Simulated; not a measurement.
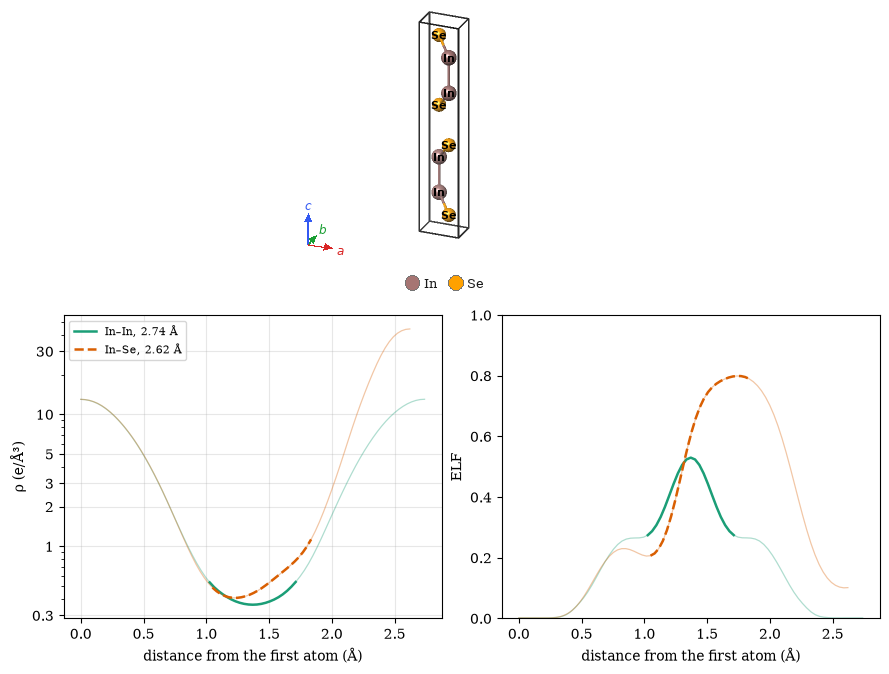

Figure 1: InSe. Valence electron density and electron localisation function along straight lines between neighbouring atoms. Thin, pale parts lie inside the atomic spheres. The structure is drawn too.

Space group P6₃/mmc; changed on purpose from its base cell (volume × 0.91, shape and atoms relaxed); computed pressure about 3 GPa in this cell.

Level of theory: DFT PBE+D3(BJ), scalar-relativistic, plane waves, PAW.

The density is the valence pseudo-density of a PAW calculation; it isn't the true density close to the nuclei.

Compare the contacts.

In–In (2.74 Å): ρ at the midpoint is about 0.36 e/Å³; the ELF reaches about 0.55 near the midpoint.
In–Se (2.62 Å): ρ at the midpoint is about 0.42 e/Å³; the ELF is about 0.50 at the midpoint.

The PBE+D3(BJ) fixed-volume relaxation behind this (8 atoms in its input) took 3.2 min of wall time on 2 threads of Intel Xeon at 2.5 GHz (Skylake/Cascade Lake), with a peak memory of 0.82 GiB. The host was shared with other jobs. The program was a development build.
